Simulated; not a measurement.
**Single-point calculation of SiO₂**

SiO₂ (6 atoms in the cell), computed with DFT, LDA, paw_fr, spin-orbit coupling, PAW set soft_1.

The structure derives from a Materials Project entry. The run did not end well.

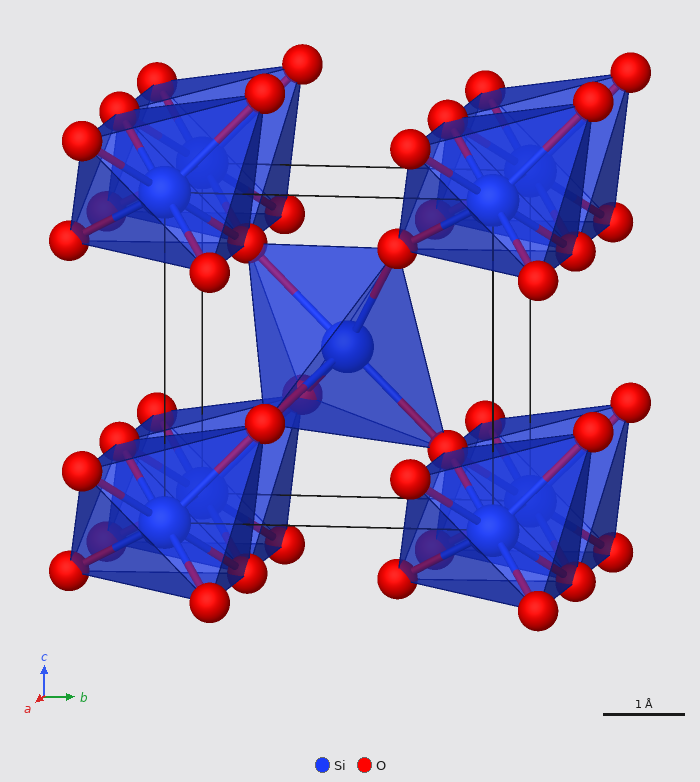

*The structure as given in the input (polyhedral view of the cell of the calculation, set on other vectors, seen slightly off an axis; polyhedra are completed across the faces of the cell).*

Input file:
```yaml
crystal:
  lattice:
    - [4.1548619926, 0.0, 0.0]
    - [0.0, 4.1548619926, 0.0]
    - [0.0, 0.0, 2.6614337312]
  atoms:
    - { symbol: Si, position: [0.5, 0.5, 0.5] }
    - { symbol: Si, position: [0.0, 0.0, 0.0] }
    - { symbol: O, position: [0.6944352006, 0.8340306916, -0.1307565903] }
    - { symbol: O, position: [0.1944352006, 0.8055647994, 0.5] }
    - { symbol: O, position: [0.3055647994, 0.3055647994, 0.0] }
    - { symbol: O, position: [0.8055647994, 0.1944352006, 0.5] }
basis:
  ecutwfc: 420
kpoints:
  mp_grid: { grid: [6, 6, 8] }
hamiltonian:
  xc: lda
  pseudopotentials: { kind: paw_fr, paw: { folder: soft_1 } }
scf:
  occupations: { method: gaussian, width: 0.05 }
  mixing: { algorithm: anderson, beta: 0.1, ndim: 16 }
output:
  forces: true
  eigenvalues: true
  stress: true
magnetization:
  noncollinear: true
  spin_orbit: true
```

Launch command:
```bash
dft run input.yaml --threads 2 --pin off --max-ram 4096MiB --backend cpu --events-out ev --progress --plain --runs-dir out
```

What the program printed:
```
Warning: [file] the record states the generating functional pbe (its physics header spells it `PBE`), which answers neither for hamiltonian.xc's functional nor for the lda family's — results may be inconsistent (PPs are generated against a specific XC)
Warning: [file] the record states the generating functional pbe (its physics header spells it `PBE`), which answers neither for hamiltonian.xc's functional nor for the lda family's — results may be inconsistent (PPs are generated against a specific XC)
Engine: dft, aarch64-unknown-linux-gnu
Pseudopotentials: kind: paw_fr
Pseudopotential: Si, paw, valence charge 4, recommended cutoff 420 eV (normal), [file]
Pseudopotential: O, paw, valence charge 6, recommended cutoff 420 eV (normal), [file]
Functional definition: SPW92
  exchange = slater_x
  correlation = pw_c
non-collinear run that drives no moment, with spin-orbit: no starting moment large enough to seed its density (crystal.atoms[].spin), no starting occupations that ask for one, no magnetisation constraint and no magnetic field, so the semilocal B_xc is pinned to zero
Crystal: 6 atoms, lattice volume = 45.944 Å³
Basis set: ecut = 420 eV, 913 PW (Γ)
Bands: 44, of which v1, the nominal top of the filled ones, is band 32 counted from 1 (31 counted from 0)
Symmetry: 1 space group operations + 1 with time reversal
Magnetic group: BNS 1.2 (UNI 2), of the structure as read, at distance tolerance 3.6e-5 Å
k-points: 148 of 288 (time reversal used)
Projection manifold: j_resolved (fully-relativistic pseudo-atomic orbitals)
Non-local potential: Si, projectors of the file, resolved by j, l = 0: 2, l = 1: 4, l = 2: 2
Non-local potential: O, projectors of the file, resolved by j, l = 0: 2, l = 1: 4, l = 2: 2
PAW form: soft (Blöchl's): semilocal exchange-correlation on the pseudo side does not see the compensation charge
PAW frozen core: Si, regenerated for the run's functional, and the local potential with it (the file was generated under x = pbe(κ = 0.804, μ = 0.2195149727645171), c = pbe(β = 0.06672455060314922))
PAW frozen core: O, regenerated for the run's functional, and the local potential with it (the file was generated under x = pbe(κ = 0.804, μ = 0.2195149727645171), c = pbe(β = 0.06672455060314922))
PAW one-centre angular grid: Si, 110 points (default); XC on 64 Gauss nodes
PAW one-centre angular grid: O, 110 points (default); XC on 64 Gauss nodes
Initial density: superposition of atomic densities (chi_scale 0.1, normalization cell, long waves kept (reshape's long-wave potential 0.03 eV rms))
Initial wavefunctions: pseudopotential atomic-orbital guess
Functional: x = slater, c = lda
SCF iter   1: F=—  HF=-3443.740128 eV  |F-HF|=—  |Δ(HF+E_count)|=         —  Δρ=1.55e-1  dr2=9.23e0  dr2_m=0.00e0 (ungated)  ethr=3.10e-3  |M|=0.00e0 ∫|m|=0.00e0 μB  |m|>n=0.0e0 m-floor=0.0e0 τ_xc=0.0e0  β_m=0.10  ⟨swp⟩=6.8  Hψ=35287  notcnv=0  defer=196
preconditioner: auto → none  [insulator: Δε(μ)=4.561 eV  Ē_g=18.653 eV  σ=0.050 eV  W_gap=1.00  n_scr=10 (ndim 16)  ℏωp=31.0 eV  f_vac=0.000  D(μ)=0.00/eV (n_scr^D=0)  ε∞_Penn≈3.8]
SCF iter   2: F=—  HF=-3442.504273 eV  |F-HF|=—  |Δ(HF+E_count)|=    1.24e0  Δρ=1.16e-1  dr2=5.09e0  dr2_m=0.00e0 (ungated)  ethr=3.10e-3  |M|=0.00e0 ∫|m|=0.00e0 μB  |m|>n=0.0e0 m-floor=0.0e0 τ_xc=0.0e0  β_m=0.10  ⟨swp⟩=3.0  Hψ=12556  notcnv=0  defer=1024  κ⁻¹=1.0e0(r=1)
SCF iter   3: F=—  HF=-3441.165641 eV  |F-HF|=—  |Δ(HF+E_count)|=    1.34e0  Δρ=4.58e-2  dr2=3.78e-1  dr2_m=0.00e0 (ungated)  ethr=3.10e-3  |M|=0.00e0 ∫|m|=0.00e0 μB  |m|>n=0.0e0 m-floor=0.0e0 τ_xc=0.0e0  β_m=0.10  ⟨swp⟩=3.4  Hψ=11861  notcnv=0  defer=1024  κ⁻¹=4.0e-5(r=2)
SCF iter   4: F=—  HF=-3441.140227 eV  |F-HF|=—  |Δ(HF+E_count)|=   2.54e-2  Δρ=2.33e-2  dr2=1.61e-1  dr2_m=0.00e0 (ungated)  ethr=1.18e-3  |M|=0.00e0 ∫|m|=0.00e0 μB  |m|>n=0.0e0 m-floor=0.0e0 τ_xc=0.0e0  β_m=0.10  ⟨swp⟩=3.2  Hψ=12305  notcnv=0  defer=1028  κ⁻¹=2.9e-5(r=3)
SCF iter   5: F=—  HF=-3441.128228 eV  |F-HF|=—  |Δ(HF+E_count)|=   1.20e-2  Δρ=1.67e-2  dr2=8.04e-2  dr2_m=0.00e0 (ungated)  ethr=5.03e-4  |M|=0.00e0 ∫|m|=0.00e0 μB  |m|>n=0.0e0 m-floor=0.0e0 τ_xc=0.0e0  β_m=0.10  ⟨swp⟩=2.0  Hψ=6214  notcnv=0  defer=1028  κ⁻¹=1.4e-5(r=4)
SCF iter   6: F=—  HF=-3441.114823 eV  |F-HF|=—  |Δ(HF+E_count)|=   1.34e-2  Δρ=2.88e-3  dr2=2.79e-3  dr2_m=0.00e0 (ungated)  ethr=2.51e-4  |M|=0.00e0 ∫|m|=0.00e0 μB  |m|>n=0.0e0 m-floor=0.0e0 τ_xc=0.0e0  β_m=0.10  ⟨swp⟩=2.7  Hψ=9596  notcnv=0  defer=1028  κ⁻¹=3.8e-7(r=5)
SCF iter   7: F=—  HF=-3441.114818 eV  |F-HF|=—  |Δ(HF+E_count)|=   4.83e-6  Δρ=1.63e-3  dr2=1.07e-3  dr2_m=0.00e0 (ungated)  ethr=8.73e-6  |M|=0.00e0 ∫|m|=0.00e0 μB  |m|>n=0.0e0 m-floor=0.0e0 τ_xc=0.0e0  β_m=0.10  ⟨swp⟩=1.5  Hψ=6866  notcnv=0  defer=1028  κ⁻¹=3.2e-7(r=6)
SCF iter   8: F=—  HF=-3441.114624 eV  |F-HF|=—  |Δ(HF+E_count)|=   1.94e-4  Δρ=6.42e-4  dr2=1.37e-4  dr2_m=0.00e0 (ungated)  ethr=3.34e-6  |M|=0.00e0 ∫|m|=0.00e0 μB  |m|>n=0.0e0 m-floor=0.0e0 τ_xc=0.0e0  β_m=0.10  ⟨swp⟩=2.0  Hψ=9036  notcnv=0  defer=1028  κ⁻¹=2.4e-8(r=7)
SCF iter   9: F=—  HF=-3441.114603 eV  |F-HF|=—  |Δ(HF+E_count)|=   2.13e-5  Δρ=3.78e-4  dr2=2.26e-5  dr2_m=0.00e0 (ungated)  ethr=4.27e-7  |M|=0.00e0 ∫|m|=0.00e0 μB  |m|>n=0.0e0 m-floor=0.0e0 τ_xc=0.0e0  β_m=0.10  ⟨swp⟩=2.6  Hψ=9114  notcnv=0  defer=1028  κ⁻¹=1.3e-8(r=8)
SCF iter  10: F=—  HF=-3441.114603 eV  |F-HF|=—  |Δ(HF+E_count)|=   3.29e-7  Δρ=1.77e-4  dr2=5.04e-6  dr2_m=0.00e0 (ungated)  ethr=7.05e-8  |M|=0.00e0 ∫|m|=0.00e0 μB  |m|>n=0.0e0 m-floor=0.0e0 τ_xc=0.0e0  β_m=0.10  ⟨swp⟩=2.3  Hψ=9778  notcnv=0  defer=1028  κ⁻¹=3.7e-9(r=9)
SCF iter  11: F=—  HF=-3441.114605 eV  |F-HF|=—  |Δ(HF+E_count)|=   2.22e-6  Δρ=7.31e-5  dr2=1.31e-6  dr2_m=0.00e0 (ungated)  ethr=1.57e-8  |M|=0.00e0 ∫|m|=0.00e0 μB  |m|>n=0.0e0 m-floor=0.0e0 τ_xc=0.0e0  β_m=0.10  ⟨swp⟩=2.2  Hψ=8900  notcnv=0  defer=1028  κ⁻¹=2.6e-10(r=10)
SCF iter  12: F=—  HF=-3441.114605 eV  |F-HF|=—  |Δ(HF+E_count)|=   1.47e-7  Δρ=4.33e-5  dr2=5.54e-7  dr2_m=0.00e0 (ungated)  ethr=4.10e-9  |M|=0.00e0 ∫|m|=0.00e0 μB  |m|>n=0.0e0 m-floor=0.0e0 τ_xc=0.0e0  β_m=0.10  ⟨swp⟩=1.0  Hψ=5484  notcnv=0  defer=1028  κ⁻¹=1.5e-10(r=11)
```

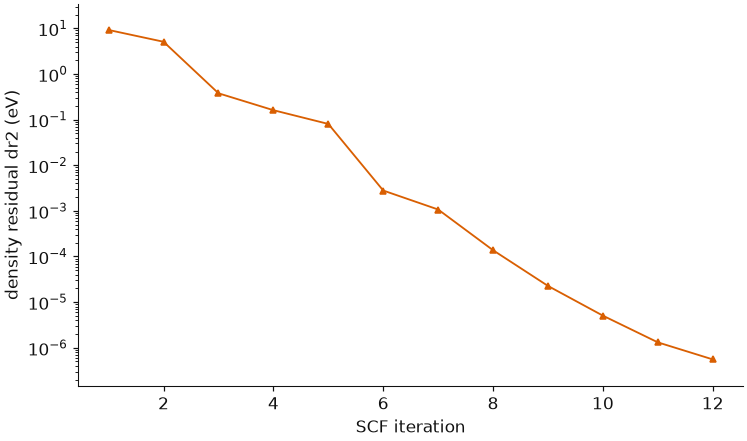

*Convergence of the self-consistent field: density residual dr2 against the SCF iteration.*

The run ended after 12 iterations.

What the run reported:

| quantity | value |
| --- | --- |
| outcome | stopped at the time limit |
| space group (tolerance 0.01 Å) | P1 (1) |
| hardware | 2 threads of Arm Neoverse N1, 98 GiB of memory available, shared host |
| wall time | 85 s (CPU time 2.8 min) |
| peak memory | 0.69 GiB |

What went wrong:

Settings chosen away from the usual ones: scf.mixing.algorithm set to anderson; scf.mixing.beta set to 0.1; scf.mixing.ndim set to 16; hamiltonian.pseudopotentials set to {"kind": "paw_fr"}; magnetization set to {"noncollinear": true, "spin_orbit": true}. The run was cut off by its time limit, so the output is incomplete. Warnings of the run: the PAW datasets were made with another functional.
